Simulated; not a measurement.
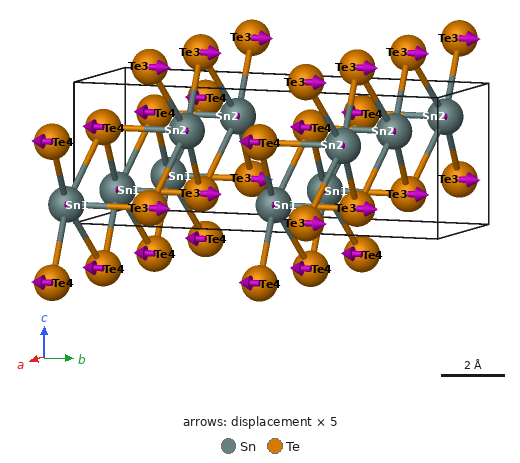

A symmetric starting cell of SnTe (made from another compound by putting Te in place of S). The purple arrows show how the atoms are displaced (without the part that the change of the cell carries along), magnified 5 times. Besides, the cell is strained by −2.5 % along c, −3.2 % along a, −5.8 % along b (volume −11.1 %). The picture is a ball-and-stick view of the conventional cell (2 times the calculation's cell), repeated 2 × 1 × 1 with one cell outlined, seen slightly off an axis. Lengths and directions refer to the drawn axes.

The calculation used DFT PBE, scalar-relativistic, plane waves, PAW. (plane-wave cutoff 420 eV; k-point mesh 10 × 10 × 10; occupations gaussian; smearing width 0.1 eV; no spin polarisation)

### Describe the displacements and the computed response.

Atoms are displaced by up to 0.14 Å (root mean square over those that move 0.10 Å) relative to the cell: Sn1 0.02 Å along −b, Te3 0.14 Å along +b. No relaxation follows. The starting cell wasn't computed here and needn't be at equilibrium, so the pressure needn't be due to the change alone. The pressure is 7.3 GPa (not all of it need come from the change, since the unchanged cell can be under pressure at this level too). The principal stresses (compression positive) are 8.8 GPa along b, 7.0 GPa along a, 6.1 GPa along c. The largest forces, 0.45 eV/Å, act on Sn1, Sn2, Te3 and Te4; on Te3 it points along +b. The forces point along the displacements, not back (cosine 0.79). Near-neighbour distances before and after: Sn–Te 3.205 → 3.101 Å, Sn–Te 2.842 → 2.836 Å. The space group stays Cmcm (No. 63).

Timing: the PBE single point behind this (4 atoms in its input) took 50 s of wall time on one thread (processor not recorded). The program was a development build.
